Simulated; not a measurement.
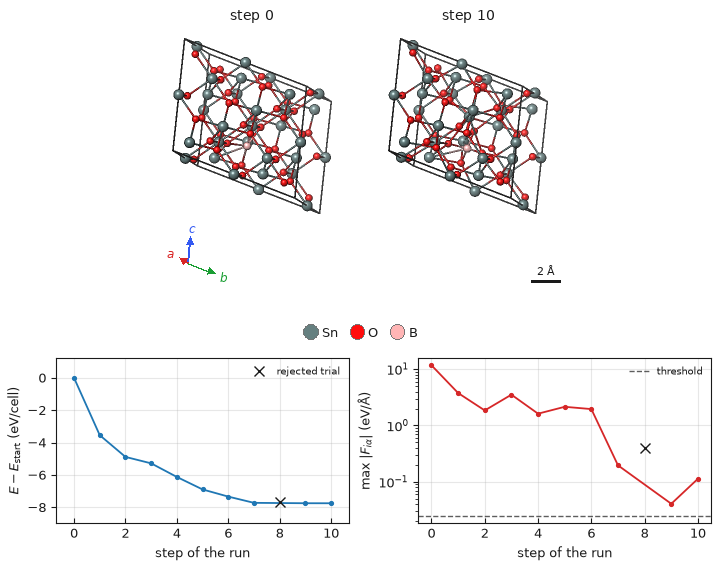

First and last geometry of a relaxation of a defect cell of composition Sn$_{16}$BO$_{32}$, with the history of the run. The picture is a ball-and-stick view of the cell of the calculation (origin shifted), seen from a free direction.

Case: B interstitial, charge +0, atoms relaxed at the host's cell.

Theory: DFT PBE, scalar-relativistic, plane waves, PAW. (plane-wave cutoff 420 eV; k-point mesh 2 × 2 × 2; occupations gaussian; smearing width 0.01 eV; mesh shifted by (0.5, 0.5, 0.5); collinear spin; atoms relaxed in a fixed cell; force threshold 0.025 eV/Å; at most 45 steps)

### Did the run converge, and what did it change?

The run was cut off at its time limit before it had confirmed the relaxation, so the last structure need not be the relaxed one. The energy falls by 7.751 eV per cell of the calculation in 9 accepted moves (10 points after the start). Largest force component: 12 eV/Å at the start, 0.11 eV/Å at the end. The line search rejected the trial step at point 8 of the run, counted from 0. A Sn atom moves most: 0.78 Å roughly along [3 1 2]. By element the largest moves are Sn 0.78 Å, O 0.44 Å, B 0.41 Å. The cell doesn't change. Near-neighbour distances that change, for instance: O–Sn 3.660 → 2.579 Å, B–O 2.214 → 1.466 Å, B–Sn 1.838 → 2.584 Å, O–Sn 2.093 → 2.678 Å. New bonds form, among them: B–O (2.21 → 1.47 Å). Bonds break, among them: B–Sn (1.84 → 2.58 Å). Bond angles that change, for instance: O–Sn–O 180.0° → 136.3°, O–Sn–O 101.6° → 61.3°, O–Sn–O 101.6° → 125.5°. The program noted that the starting moments weren't kept.

Run time: a run of the PBE relaxation behind this (49 atoms in its input) was stopped at its time limit after 8.8 min of wall time on 4 threads of Arm Neoverse V2, with a peak memory of 3.4 GiB. The command was `dft run input.yaml --threads 4 --pin off --max-ram 6144MiB --backend cpu --events-out ev --progress --plain --runs-dir out`. The machine was shared, so the time is rough. The program was a development build.
